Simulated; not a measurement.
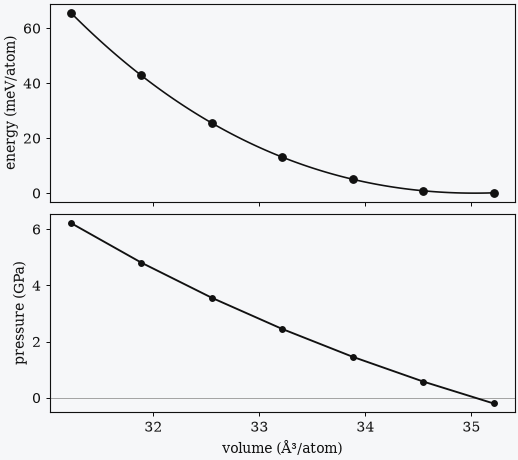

Figure. Energy and pressure against volume for HgTe, space group F-43m (No. 216).

A third-order Birch–Murnaghan fit gives V0 = 35.03 Å³/atom, B0 = 40.1 GPa and B′ = 5.2. The energy falls from 65.65 meV/atom at volume 31.22 Å³/atom to 0.12 meV/atom at 35.21 Å³/atom. The pressure falls from 6.22 GPa at volume 31.22 Å³/atom to −0.20 GPa at 35.21 Å³/atom, and changes sign near 35.04 Å³/atom.

Calculation: plane-wave DFT, no spin polarisation; energies at scaled volumes of the given cell, shape and fractions fixed, counted from the fit's minimum, third-order Birch-Murnaghan fit. Level: PBE with D4.

k mesh 7×7×7; occupations Fermi–Dirac; smearing width 0.05 eV; potentials built-in PAW; wave cutoff 420 eV; density cutoff 1680 eV.

Structure:
```xyz
2
Lattice="0.0000 3.2145 3.2145 3.2145 0.0000 3.2145 3.2145 3.2145 0.0000" Properties=species:S:1:pos:R:3 pbc="T T T"
Hg    0.0000    0.0000    0.0000
Te    4.8217    4.8217    4.8217
```

Caveats: spin-orbit coupling left out, heavy elements.

Time and hardware: the PBE+D4 equation of state behind this (2 atoms in its input) needed 13 s on 2 threads of Arm Neoverse V1. The host was shared, so the time is rough. The program was a development build.
